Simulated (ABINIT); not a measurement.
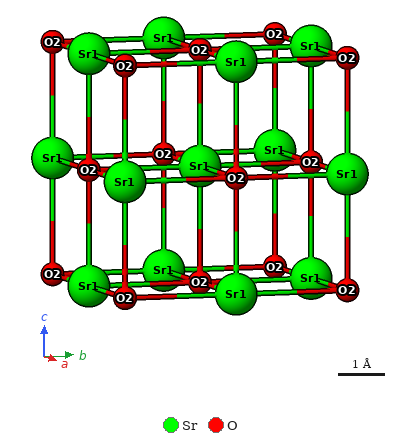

Fig. 1: The starting structure (ball-and-stick view of the cell 4 times as large as that of the calculation, set on its symmetry axes, seen slightly off an axis; atoms are numbered from 1 in the order of the input).

# SrO: geometry relaxation (part 1 of 3)

System: SrO (2 atoms in the cell).
Method: Kohn-Sham DFT of a periodic cell, PBE, JTH PAW PBE v2.0, no spin polarisation (ABINIT 10.8.3).

The structure derives from an entry of the Crystallography Open Database.

## Input file
```
# Pseudopotentials
pp_dirpath "./"
pseudos "Sr.GGA_PBE-JTH.xml, O.GGA_PBE-JTH.xml"

# Structure
acell 3.6292962651 3.6292962651 3.6292962651 Angstrom
rprim
     0.0000000000     0.7071067812     0.7071067812
     0.7071067812     0.0000000000     0.7071067812
     0.7071067812     0.7071067812     0.0000000000
ntypat 2
znucl 38 8
natom 2
typat 1 2
xred
     0.5000000000     0.5000000000     0.5000000000
     0.0000000000     0.0000000000     0.0000000000
chkprim 0
chksymtnons 0
tolsym 1.0e-6

# Plane-wave basis
ecut 23.0
pawecutdg 45.0
pawxcdev 0

# k points
kptopt 1
ngkpt 9 9 9
nshiftk 1
shiftk 0.0 0.0 0.0

# Exchange and correlation
ixc 11

# Bands and occupations
nband 12
occopt 3
tsmear 0.05 eV

# SCF cycle
nstep 100
tolvrs 1.0e-9

# Output
iomode 3
prtwf 0
prtden 0
prteig 0
prtebands 0

# Relaxation
ionmov 2
ntime 60
tolmxf 0.0002
optcell 2
dilatmx 1.08
ecutsm 0.5
strtarget 3*-1.019679e-03 3*0.0
```

Run as:
```bash
abinit run.abi > log 2>&1
```

## Output
```
.Version 10.8.3 of ABINIT
 Symmetries : space group Fm -3 m (#225); Bravais cF (face-center cubic)
================================================================================
 Values of the parameters that define the memory need of the present run
     intxc =       0    ionmov =       2      iscf =      17    lmnmax =      18
     lnmax =       6     mgfft =      32  mpssoang =       3    mqgrid =    3001
     natom =       2  nloc_mem =       2    nspden =       1   nspinor =       1
    nsppol =       1      nsym =      48    n1xccc =       1    ntypat =       2
    occopt =       3   xclevel =       2
       mpw =        1530          nfft =       32768          nkpt =          35
 PAW method is used; the additional fine FFT grid is defined by:
   mgfftf=        48    nfftf =    110592
================================================================================
================================================================================

--------------------------------------------------------------------------------
------------- Echo of variables that govern the present computation ------------
--------------------------------------------------------------------------------
 -outvars: echo values of preprocessed input variables --------
            acell      6.8583759708E+00  6.8583759708E+00  6.8583759708E+00 Bohr
              amu      8.76200000E+01  1.59994000E+01
          chkprim           0
      chksymtnons           0
          dilatmx      1.08000000E+00
             ecut      2.30000000E+01 Hartree
           ecutsm      5.00000000E-01 Hartree
           ionmov           2
              ixc          11
         kptrlatt        9    0    0      0    9    0      0    0    9
          kptrlen      6.17253837E+01
            natom           2
            nband          12
            ngfft          32      32      32
          ngfftdg          48      48      48
             nkpt          35
            nstep         100
             nsym          48
            ntime          60
           ntypat           2
           occopt           3
          optcell           2
        pawecutdg      4.50000000E+01 Hartree
         pawxcdev           0
           prtden           0
        prtebands           0
           prteig           0
            prtwf           0
            rprim      0.0000000000E+00  7.0710678120E-01  7.0710678120E-01
                       7.0710678120E-01  0.0000000000E+00  7.0710678120E-01
                       7.0710678120E-01  7.0710678120E-01  0.0000000000E+00
          spgroup         225
        strtarget     -1.01967900E-03 -1.01967900E-03 -1.01967900E-03
                       0.00000000E+00  0.00000000E+00  0.00000000E+00
           tolmxf      2.00000000E-04
           tolsym      1.00000000E-06
           tolvrs      1.00000000E-09
           tsmear      1.83746611E-03 Hartree
            typat      1  2
           useylm           1
           xangst      2.5663000000E+00  2.5663000000E+00  2.5663000000E+00
                       0.0000000000E+00  0.0000000000E+00  0.0000000000E+00
            xcart      4.8496041570E+00  4.8496041570E+00  4.8496041570E+00
                       0.0000000000E+00  0.0000000000E+00  0.0000000000E+00
             xred      5.0000000000E-01  5.0000000000E-01  5.0000000000E-01
                       0.0000000000E+00  0.0000000000E+00  0.0000000000E+00
            znucl       38.00000    8.00000

================================================================================

 chkinp: Checking input parameters for consistency.

================================================================================
== DATASET  1 ==================================================================

--- !DatasetInfo
iteration_state: {dtset: 1, }
dimensions: {natom: 2, nkpt: 35, mband: 12, nsppol: 1, nspinor: 1, nspden: 1, mpw: 1530, }
cutoff_energies: {ecut:  23.0, pawecutdg:  45.0, }
electrons: {nelect:   1.60000000E+01, charge:   0.00000000E+00, occopt:   3.00000000E+00, tsmear:   1.83746611E-03, }
meta: {optdriver: 0, ionmov: 2, optcell: 2, iscf: 17, paral_kgb: 0, }
...

 Exchange-correlation functional for the present dataset will be:
  GGA: Perdew-Burke-Ernzerhof functional - ixc=11
  J.P.Perdew, K.Burke, M.Ernzerhof, PRL 77, 3865 (1996)

 Real(R)+Recip(G) space primitive vectors, cartesian coordinates (Bohr,Bohr^-1):
 R(1)=  0.0000000  4.8496042  4.8496042  G(1)= -0.1031012  0.1031012  0.1031012
 R(2)=  4.8496042  0.0000000  4.8496042  G(2)=  0.1031012 -0.1031012  0.1031012
 R(3)=  4.8496042  4.8496042  0.0000000  G(3)=  0.1031012  0.1031012 -0.1031012
 Unit cell volume ucvol=  2.2811239E+02 bohr^3
 Angles (23,13,12)=  6.00000000E+01  6.00000000E+01  6.00000000E+01 degrees

 Coarse grid specifications (used for wave-functions):

 getcut: wavevector=  0.0000  0.0000  0.0000  ngfft=  32  32  32
         ecut(hartree)=     26.827   => boxcut(ratio)=   2.00113

 Fine grid specifications (used for densities):

 getcut: wavevector=  0.0000  0.0000  0.0000  ngfft=  48  48  48
         ecut(hartree)=     52.488   => boxcut(ratio)=   2.14598

--- Pseudopotential description ------------------------------------------------
- pspini: atom type   1  psp file is ./Sr.GGA_PBE-JTH.xml
 Pseudopotential format is: paw10
 basis_size (lnmax)=  6 (lmn_size= 18), orbitals=   0   0   1   1   2   2
 Spheres core radius: rc_sph= 2.20669967
 Shapefunction is SIN type: shapef(r)=[sin(pi*r/rshp)/(pi*r/rshp)]**2
 Radius for shape functions =  1.70850426
 Compensation charge density is not taken into account in XC energy/potential

- pspini: atom type   2  psp file is ./O.GGA_PBE-JTH.xml
 Pseudopotential format is: paw10
 basis_size (lnmax)=  4 (lmn_size=  8), orbitals=   0   0   1   1
 Spheres core radius: rc_sph= 1.41465230
 Shapefunction is SIN type: shapef(r)=[sin(pi*r/rshp)/(pi*r/rshp)]**2
 Radius for shape functions =  1.20231231
 Compensation charge density is not taken into account in XC energy/potential

   4.46581426E+02                                ecore*ucvol(ha*bohr**3)
--------------------------------------------------------------------------------

================================================================================

=== [ionmov= 2] Broyden-Fletcher-Goldfarb-Shanno method (forces)
================================================================================

--- Iteration: ( 1/60) Internal Cycle: (1/1)
--------------------------------------------------------------------------------

---SELF-CONSISTENT-FIELD CONVERGENCE--------------------------------------------

--- !BeginCycle
iteration_state: {dtset: 1, itime: 1, icycle: 1, }
solver: {iscf: 17, nstep: 100, nline: 4, wfoptalg: 10, }
tolerances: {tolvrs: 1.00E-09, }
...

     iter   Etot(hartree)      deltaE(h)  residm     nres2
 ETOT  1  -47.380055609360    -4.738E+01 1.107E-01 5.503E+01
 ETOT  2  -47.354040835243     2.601E-02 1.435E-02 5.813E+01
 ETOT  3  -47.314514133393     3.953E-02 6.464E-03 3.508E+00
 ETOT  4  -47.315153934478    -6.398E-04 9.271E-04 5.346E-01
 ETOT  5  -47.314183088692     9.708E-04 1.058E-03 1.091E-02
 ETOT  6  -47.314245649670    -6.256E-05 1.257E-04 5.625E-03
 ETOT  7  -47.314236336360     9.313E-06 1.210E-04 1.389E-04
 ETOT  8  -47.314236595691    -2.593E-07 3.025E-05 6.539E-06
 ETOT  9  -47.314236599230    -3.538E-09 2.767E-05 7.704E-07
 ETOT 10  -47.314236598922     3.075E-10 9.006E-06 1.335E-07
 ETOT 11  -47.314236599101    -1.785E-10 6.287E-06 5.533E-08
 ETOT 12  -47.314236598999     1.020E-10 7.241E-06 3.459E-10

 At SCF step   12       nres2   =  3.46E-10 < tolvrs=  1.00E-09 =>converged.

 Cartesian components of stress tensor (hartree/bohr^3)
  sigma(1 1)= -1.08428883E-04  sigma(3 2)=  0.00000000E+00
  sigma(2 2)= -1.08428883E-04  sigma(3 1)=  0.00000000E+00
  sigma(3 3)= -1.08428883E-04  sigma(2 1)=  0.00000000E+00

--- !ResultsGS
iteration_state: {dtset: 1, itime: 1, icycle: 1, }
comment   : Summary of ground state results
lattice_vectors:
- [  0.0000000,   4.8496042,   4.8496042, ]
- [  4.8496042,   0.0000000,   4.8496042, ]
- [  4.8496042,   4.8496042,   0.0000000, ]
lattice_lengths: [   6.85838,    6.85838,    6.85838, ]
lattice_angles: [ 60.000,  60.000,  60.000, ] # degrees, (23, 13, 12)
lattice_volume:   2.2811239E+02
convergence: {deltae:  1.020E-10, res2:  3.459E-10, residm:  7.241E-06, diffor: null, }
etotal    :  -4.73142366E+01
entropy   :   0.00000000E+00
fermie    :   2.30123386E-01
cartesian_stress_tensor: # hartree/bohr^3
- [ -1.08428883E-04,   0.00000000E+00,   0.00000000E+00, ]
- [  0.00000000E+00,  -1.08428883E-04,   0.00000000E+00, ]
- [  0.00000000E+00,   0.00000000E+00,  -1.08428883E-04, ]
pressure_GPa:   3.1901E+00
xred      :
- [  5.0000E-01,   5.0000E-01,   5.0000E-01, Sr]
- [  0.0000E+00,   0.0000E+00,   0.0000E+00,  O]
cartesian_forces: # hartree/bohr
- [ -0.00000000E+00,  -0.00000000E+00,  -0.00000000E+00, ]
- [ -0.00000000E+00,  -0.00000000E+00,  -0.00000000E+00, ]
force_length_stats: {min:   0.00000000E+00, max:   0.00000000E+00, mean:   0.00000000E+00, }
...

 Integrated electronic density in atomic spheres:
 ------------------------------------------------
 Atom  Sphere_radius  Integrated_density
    1        2.20670          7.34266545
    2        1.41465          4.51854070

---OUTPUT-----------------------------------------------------------------------

 Cartesian coordinates (xcart) [bohr]
  4.84960415698525E+00  4.84960415698525E+00  4.84960415698525E+00
  0.00000000000000E+00  0.00000000000000E+00  0.00000000000000E+00
 Reduced coordinates (xred)
  5.00000000000000E-01  5.00000000000000E-01  5.00000000000000E-01
  0.00000000000000E+00  0.00000000000000E+00  0.00000000000000E+00
 Cartesian forces (fcart) [Ha/bohr]; max,rms= 0.00000E+00 0.00000E+00 (free atoms)
 -0.00000000000000E+00 -0.00000000000000E+00 -0.00000000000000E+00
 -0.00000000000000E+00 -0.00000000000000E+00 -0.00000000000000E+00
 Gradient of E wrt nuclear positions in reduced coordinates (gred)
  0.00000000000000E+00  0.00000000000000E+00  0.00000000000000E+00
  0.00000000000000E+00  0.00000000000000E+00  0.00000000000000E+00
 Scale of Primitive Cell (acell) [bohr]
  6.85837597081901E+00  6.85837597081901E+00  6.85837597081901E+00
 Real space primitive translations (rprimd) [bohr]
  0.00000000000000E+00  4.84960415698525E+00  4.84960415698525E+00
  4.84960415698525E+00  0.00000000000000E+00  4.84960415698525E+00
  4.84960415698525E+00  4.84960415698525E+00  0.00000000000000E+00
 Unitary Cell Volume (ucvol) [Bohr^3]=  2.28112387255718E+02
 Angles (23,13,12)= [degrees]
  6.00000000000000E+01  6.00000000000000E+01  6.00000000000000E+01
 Lengths [Bohr]
  6.85837597094948E+00  6.85837597094948E+00  6.85837597094948E+00
 Stress tensor in cartesian coordinates (strten) [Ha/bohr^3]
 -1.08428883483010E-04  0.00000000000000E+00  0.00000000000000E+00
  0.00000000000000E+00 -1.08428883483010E-04  0.00000000000000E+00
  0.00000000000000E+00  0.00000000000000E+00 -1.08428883483013E-04
 Total energy (etotal) [Ha]= -4.73142365989985E+01

--- Iteration: ( 2/60) Internal Cycle: (1/1)
--------------------------------------------------------------------------------

---SELF-CONSISTENT-FIELD CONVERGENCE--------------------------------------------

--- !BeginCycle
iteration_state: {dtset: 1, itime: 2, icycle: 1, }
solver: {iscf: 17, nstep: 100, nline: 4, wfoptalg: 10, }
tolerances: {tolvrs: 1.00E-09, }
...

     iter   Etot(hartree)      deltaE(h)  residm     nres2
 ETOT  1  -47.345589711150    -4.735E+01 4.022E+04 3.572E+01
 ETOT  2  -47.339911665972     5.678E-03 3.007E-01 3.972E+01
 ETOT  3  -47.308408034493     3.150E-02 1.129E-01 5.336E-01
 ETOT  4  -47.309291039350    -8.830E-04 1.328E-03 4.360E-02
 ETOT  5  -47.309403980034    -1.129E-04 4.250E-06 5.351E-03
 ETOT  6  -47.309434313731    -3.033E-05 2.760E-06 3.227E-04
 ETOT  7  -47.309437066147    -2.752E-06 5.353E-07 1.675E-05
 ETOT  8  -47.309437073583    -7.436E-09 4.637E-07 9.389E-07
 ETOT  9  -47.309437074009    -4.262E-10 1.043E-07 3.210E-08
 ETOT 10  -47.309437074016    -7.056E-12 1.327E-07 1.407E-09
 ETOT 11  -47.309437074015     4.761E-13 6.424E-08 3.304E-11

 At SCF step   11       nres2   =  3.30E-11 < tolvrs=  1.00E-09 =>converged.

 Cartesian components of stress tensor (hartree/bohr^3)
  sigma(1 1)= -4.42110494E-04  sigma(3 2)=  0.00000000E+00
  sigma(2 2)= -4.42110494E-04  sigma(3 1)=  0.00000000E+00
  sigma(3 3)= -4.42110494E-04  sigma(2 1)=  0.00000000E+00

--- !ResultsGS
iteration_state: {dtset: 1, itime: 2, icycle: 1, }
comment   : Summary of ground state results
lattice_vectors:
- [  0.0000000,   4.7170281,   4.7170281, ]
- [  4.7170281,   0.0000000,   4.7170281, ]
- [  4.7170281,   4.7170281,   0.0000000, ]
lattice_lengths: [   6.67089,    6.67089,    6.67089, ]
lattice_angles: [ 60.000,  60.000,  60.000, ] # degrees, (23, 13, 12)
lattice_volume:   2.0991109E+02
convergence: {deltae:  4.761E-13, res2:  3.304E-11, residm:  6.424E-08, diffor: null, }
etotal    :  -4.73094371E+01
entropy   :   0.00000000E+00
fermie    :   2.49195255E-01
cartesian_stress_tensor: # hartree/bohr^3
- [ -4.42110494E-04,   0.00000000E+00,   0.00000000E+00, ]
- [  0.00000000E+00,  -4.42110494E-04,   0.00000000E+00, ]
- [  0.00000000E+00,   0.00000000E+00,  -4.42110494E-04, ]
pressure_GPa:   1.3007E+01
xred      :
- [  5.0000E-01,   5.0000E-01,   5.0000E-01, Sr]
- [  0.0000E+00,   0.0000E+00,   0.0000E+00,  O]
cartesian_forces: # hartree/bohr
- [ -0.00000000E+00,  -0.00000000E+00,  -0.00000000E+00, ]
- [ -0.00000000E+00,  -0.00000000E+00,  -0.00000000E+00, ]
force_length_stats: {min:   0.00000000E+00, max:   0.00000000E+00, mean:   0.00000000E+00, }
...

 Integrated electronic density in atomic spheres:
 ------------------------------------------------
 Atom  Sphere_radius  Integrated_density
    1        2.20670          7.38873035
    2        1.41465          4.56657941

---OUTPUT-----------------------------------------------------------------------

 Cartesian coordinates (xcart) [bohr]
  4.71702808639183E+00  4.71702808639183E+00  4.71702808639183E+00
  0.00000000000000E+00  0.00000000000000E+00  0.00000000000000E+00
 Reduced coordinates (xred)
  5.00000000000000E-01  5.00000000000000E-01  5.00000000000000E-01
  0.00000000000000E+00  0.00000000000000E+00  0.00000000000000E+00
 Cartesian forces (fcart) [Ha/bohr]; max,rms= 0.00000E+00 0.00000E+00 (free atoms)
 -0.00000000000000E+00 -0.00000000000000E+00 -0.00000000000000E+00
 -0.00000000000000E+00 -0.00000000000000E+00 -0.00000000000000E+00
 Gradient of E wrt nuclear positions in reduced coordinates (gred)
  0.00000000000000E+00  0.00000000000000E+00  0.00000000000000E+00
  0.00000000000000E+00  0.00000000000000E+00  0.00000000000000E+00
 Scale of Primitive Cell (acell) [bohr]
  6.67088509387014E+00  6.67088509387014E+00  6.67088509387014E+00
 Real space primitive translations (rprimd) [bohr]
  0.00000000000000E+00  4.71702808639183E+00  4.71702808639183E+00
  4.71702808639183E+00  0.00000000000000E+00  4.71702808639183E+00
  4.71702808639183E+00  4.71702808639183E+00  0.00000000000000E+00
 Unitary Cell Volume (ucvol) [Bohr^3]=  2.09911089196634E+02
 Angles (23,13,12)= [degrees]
  6.00000000000000E+01  6.00000000000000E+01  6.00000000000000E+01
 Lengths [Bohr]
  6.67088509387014E+00  6.67088509387014E+00  6.67088509387014E+00
 Stress tensor in cartesian coordinates (strten) [Ha/bohr^3]
 -4.42110493882037E-04  0.00000000000000E+00  0.00000000000000E+00
  0.00000000000000E+00 -4.42110493882033E-04  0.00000000000000E+00
  0.00000000000000E+00  0.00000000000000E+00 -4.42110493882032E-04
 Total energy (etotal) [Ha]= -4.73094370740154E+01

 Difference of energy with previous step (new-old):
           Absolute (Ha)= 4.79952E-03
           Relative     = 1.01444E-04

--- Iteration: ( 3/60) Internal Cycle: (1/1)
--------------------------------------------------------------------------------

---SELF-CONSISTENT-FIELD CONVERGENCE--------------------------------------------

--- !BeginCycle
iteration_state: {dtset: 1, itime: 3, icycle: 1, }
solver: {iscf: 17, nstep: 100, nline: 4, wfoptalg: 10, }
tolerances: {tolvrs: 1.00E-09, }
...

     iter   Etot(hartree)      deltaE(h)  residm     nres2
 ETOT  1  -47.352948680590    -4.735E+01 4.488E+00 7.385E+01
 ETOT  2  -47.336459936720     1.649E-02 9.069E-04 6.739E+01
 ETOT  3  -47.289679799104     4.678E-02 3.389E-03 9.403E-01
 ETOT  4  -47.290841317590    -1.162E-03 9.375E-05 8.525E-02
 ETOT  5  -47.291026420626    -1.851E-04 2.946E-06 9.489E-03
 ETOT  6  -47.291066544263    -4.012E-05 4.526E-06 5.417E-04
 ETOT  7  -47.291070516828    -3.973E-06 3.164E-07 6.559E-06
 ETOT  8  -47.291070554631    -3.780E-08 2.031E-07 1.615E-07
 ETOT  9  -47.291070555871    -1.240E-09 7.134E-09 2.203E-08
 ETOT 10  -47.291070555893    -2.149E-11 7.682E-09 1.223E-09
 ETOT 11  -47.291070555895    -2.572E-12 3.688E-10 1.098E-10

 At SCF step   11       nres2   =  1.10E-10 < tolvrs=  1.00E-09 =>converged.

 Cartesian components of stress tensor (hartree/bohr^3)
  sigma(1 1)= -1.17122346E-03  sigma(3 2)=  0.00000000E+00
  sigma(2 2)= -1.17122346E-03  sigma(3 1)=  0.00000000E+00
  sigma(3 3)= -1.17122346E-03  sigma(2 1)=  0.00000000E+00
```
